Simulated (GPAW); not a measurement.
System: BaF₂ (space group Fm-3m).

Computed with GPAW 26.7.0: PAW DFT in plane waves, on a grid or in atomic orbitals, no spin polarisation; energies at scaled volumes of the given cell, shape and fractions fixed, counted from the fit's minimum, third-order Birch-Murnaghan fit. All runs: no spin polarisation.

```csv
setting,value
k mesh,6×6×6
occupations,Fermi–Dirac
smearing width,0.05 eV
wave cutoff,800 eV
```

Settings that differ: PBEsol: potentials PAW-data-sets-made-by gpaw-setup-for-the-functional; LDA: potentials GPAW-PAW-data-sets-(gpaw-data-1.2.1).

What does the calculation give for the energy against volume, with one curve for each functional? The cases: PBEsol; LDA.

The fitted equilibrium volumes, smallest first, are LDA 18.717, PBEsol 19.562 Å³/atom. The fitted bulk moduli, smallest first, are PBEsol 61.3, LDA 73.6 GPa.

PBEsol:
```
volume (Å³/atom)  energy (meV/atom)
           18.67               8.61
           19.07               2.59
           19.46               0.03
           19.86               0.86
           20.26               4.43
           20.66              10.37
           21.05              18.52
```

LDA:
```
volume (Å³/atom)  energy (meV/atom)
           18.67               0.01
           19.07               1.50
           19.46               6.22
           19.86              14.14
           20.26              24.59
           20.66              37.20
           21.05              51.85
```

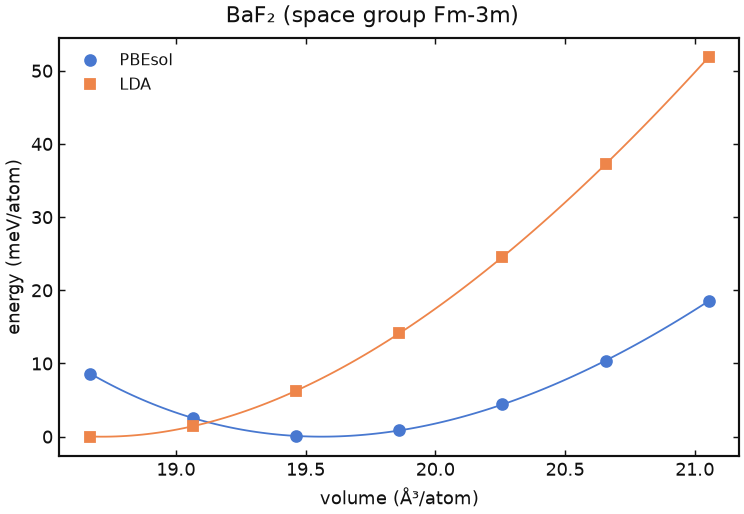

Keep in mind: the fit and the printed pressures may not fully agree, or the minimum may lie near the end of the range (LDA).

Wall time of the runs with 3 atoms in the input: LDA equation of state, 1.7 min; PBEsol equation of state, 2.1 min. They ran on one thread of Intel Xeon Platinum 8375C (Ice Lake). This isn't a like-for-like benchmark. The hosts were shared, so the times are rough.
